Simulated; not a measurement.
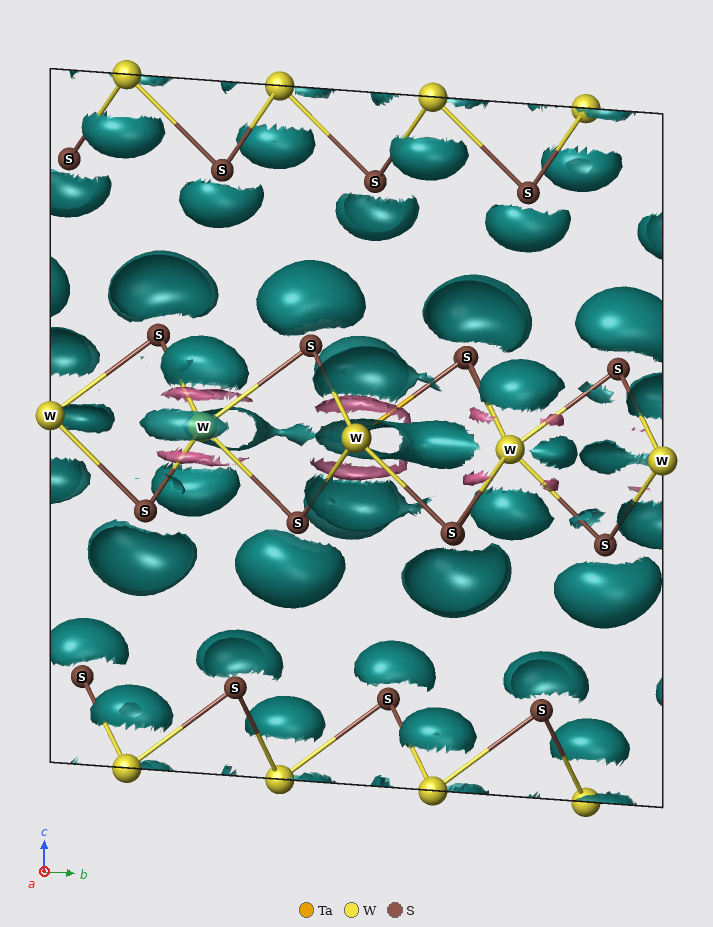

Figure 1: Ta on a tungsten site in WS2 (48-site supercell, charge −1 at the neutral defect's positions). Change of density from the neutral defect, for each electron added, positive where density is gained: teal surfaces at +0.002 and pink ones at −0.002 1/Å³, in the supercell (defect at the centre) seen along the a axis (the regions close to the nuclei are left out). Cores are masked to 1.0 Å (Ta), 1.0 Å (W) and 0.7 Å (S).

Host space group R3m; k mesh 2×1×1, Gaussian smearing of 0.05 eV; spin-polarised; the charge is compensated by a uniform background, with no correction for the cell's size. Periodic copies of the defect are only 6.3 Å apart, so its states may overlap. The defect started at one place with small seeded moments; other sites and spin states weren't tried.

Computed with an electronic-structure code, DFT PBE, scalar-relativistic, plane waves, PAW.

Core electrons are frozen (PAW), so the fields are smoothed inside the atomic spheres.

### Does the defect hold the charge?

The map is the change of the whole density, so it holds the host's screening as well as the carrier: about 15 % of it stands above the even share that like atoms far from the site hold, and about 20 % lies on the seven atoms within 2.5 Å of the site, out of 48.
Shares are sums over atomic cells sized by the Bader volumes.
Neither charge state keeps a moment in this calculation; in the one with an odd electron count both spins share partly filled bands, which isn't shown to be the ground state.
The neutral cell has no gap at its Fermi level: its highest electrons sit in a partly filled band, so moments needn't be whole; PBE's narrow gaps, its spreading of carriers and the small cell can add to this.

Run times: 4.8 min (charged defect), 12 s (perfect supercell) and 4.8 min (neutral defect), on 4 threads of Arm Neoverse N1 (shared host).
